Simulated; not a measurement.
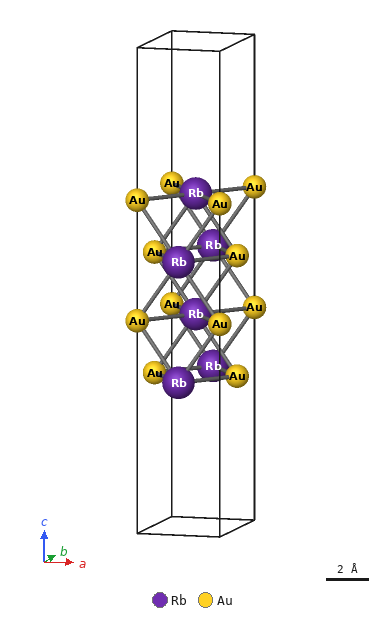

Structure drawing (ball-and-stick), viewed from the side at a slight tilt. The simulation cell is outlined; an atom on or near a face, edge or corner is repeated at each equivalent position.

RbAu, a = 4.20 Å, b = 5.93 Å, c = 23.90 Å, α = 90.00°, β = 90.00°, γ = 90.00°.

Method used: DFT PBE, scalar-relativistic, plane waves, PAW. It ran with a cutoff energy of 420 eV, the zone sampled with 8×6×1 points, Gaussian smearing of 0.05 eV, no spin polarisation.

**How large a gap does the method give, if there is one?**

A semiconductor at this level, with a gap of 1.00 eV on the k-mesh (the true edges may lie between mesh points, so the gap can be somewhat smaller).

Starting structure: a measured structure from the Crystallography Open Database, from which, or from its relaxed cell, a slab was cut. Earlier steps of the study may have refined or changed the cell and positions. It was run through an electronic-structure code as a DFT input.

The PBE single point behind this (8 atoms in its input) took 40 s on 2 threads of Arm Neoverse V2, with a peak memory of 1 GiB. The host was shared, so the time is rough. The program was a development build.
